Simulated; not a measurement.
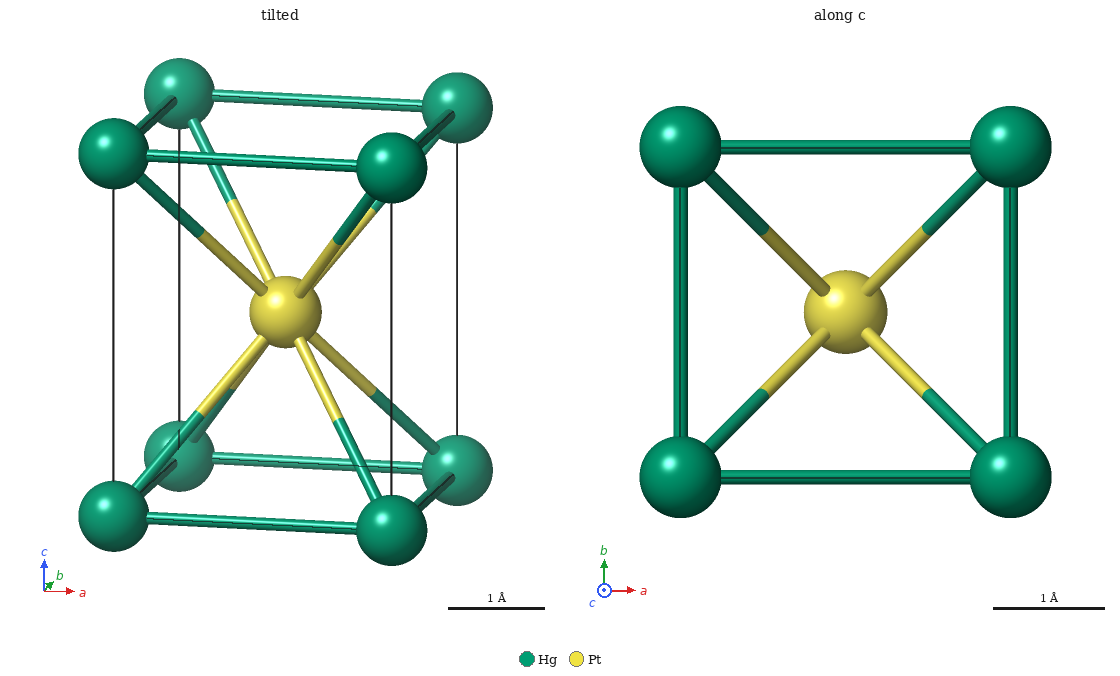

A ball-and-stick picture of a crystal structure, seen slightly off an axis and along the c axis. Thin lines show the conventional unit cell, with boundary atoms drawn in all their periodic places. Cell: a = 2.98 Å, b = 2.98 Å, c = 3.87 Å, α = 90.00°, β = 90.00°, γ = 90.00°.

Provenance: a structure as deposited in the Crystallography Open Database. Earlier steps of the study, as a rule a relaxation of our own, may have changed the cell and positions, so they can lie some per cent off the listed ones. A calculation with the program used it as input.

Question: Describe the arrangement of the atoms.

Answer: The solid is HgPt. The structure has P4/mmm (No. 123) symmetry and a primitive tetragonal lattice. The prototype is CuAu (L1₀) type. It has 2 atoms to the cell (1 Hg, 1 Pt). The coordination shell of Hg holds eight Pt and four Hg in a cuboctahedral arrangement (about 2.9 Å to Pt, 3.0 Å to Hg). Pt is coordinated by eight Hg and four Pt in a cuboctahedral arrangement (about 2.9 Å to Hg, 3.0 Å to Pt). The bonds build a three-dimensional framework.

Results below were computed with DFT PBEsol, scalar-relativistic, plane waves, PAW; the settings were a cutoff energy of 420 eV, k-mesh 14×14×12, Gaussian smearing of 0.1 eV, no spin polarisation.

Question: What is the electronic character?

Answer: No gap: in this calculation bands cross the Fermi level.

Question: What are the atomic charges by Bader's partition?

Answer: Hg +0.24 e; Pt -0.24 e.

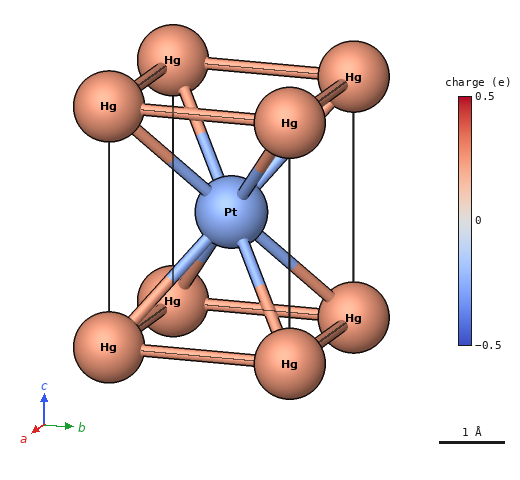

The atoms coloured by those charges. The run's cell of 2 atoms is drawn.

Question: Is this an equilibrium geometry for the method given?

Answer: Yes. All forces vanish to within 0.01 eV/Å. The pressure is 0.0 GPa, close to zero.

The PBEsol single point behind this (2 atoms in its input) took 42 s on one thread of Arm Neoverse V1, with a peak memory of 0.56 GiB. The command was `dft run input.yaml --threads 1 --pin off --max-ram 2560MiB --backend cpu --events-out ev --progress --plain --runs-dir out`. The host was shared with other jobs. The program was a development build.
